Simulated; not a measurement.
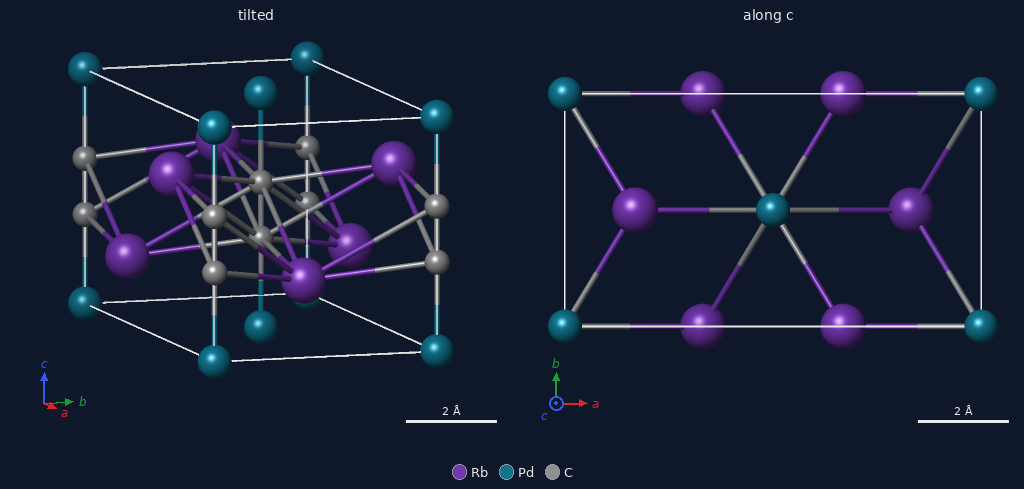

View slightly off an axis and along the c axis, drawn as a ball-and-stick model. Lines trace the edges of the conventional unit cell.

Rb$_{2}$PdC$_{2}$, space group C2/m (No. 12), a = 9.322 Å, b = 5.209 Å, c = 5.274 Å, α = 90.00°, β = 90.00°, γ = 90.00°. The model was built from a structure listed in the Materials Project. The cell was then strained or its atoms displaced on purpose. It was the input of a calculation with the program.

This one geometry was computed with an electronic-structure code (DFT, plane waves, PAW) at three levels of theory: r2SCAN, HSE06 and PBE. It was relaxed with r2SCAN and then strained.

How does the band gap change with the level of theory?

Answer. PBE: a gap of 1.60 eV, indirect, though the smallest direct gap is only 5 meV larger; r2SCAN: a gap of 1.76 eV, indirect, though the smallest direct gap is only 5 meV larger; HSE06: a gap of 2.46 eV, indirect, though the smallest direct gap is only 9 meV larger.

Collect the results in a table.

Answer.
| level | cutoff (eV) | k-mesh of the run's cell | gap (eV) | pressure (GPa) |
| --- | --- | --- | --- | --- |
| r2SCAN | 500 | 6×6×6 | 1.76 | 0.7 |
| HSE06 | 420 | 6×6×4 | 2.46 | 1.0 |
| PBE | 420 | 6×6×6 | 1.60 | 1.8 |

Gaps are taken on the k-mesh, the band path or extra points of each run.

Wall-clock times with 5 atoms in the input: PBE single point, 2.1 s; r2SCAN single point, 4.7 s; HSE06 single point, 88 s. They ran on 4 threads of Intel Xeon 6975P-C (Granite Rapids). Launch command: `dft run input.yaml --threads 4 --pin off --max-ram 4608MiB --backend cpu --events-out ev --progress --plain --runs-dir out`. This isn't a like-for-like benchmark. The hosts were shared, so the times are rough. The program was a development build.
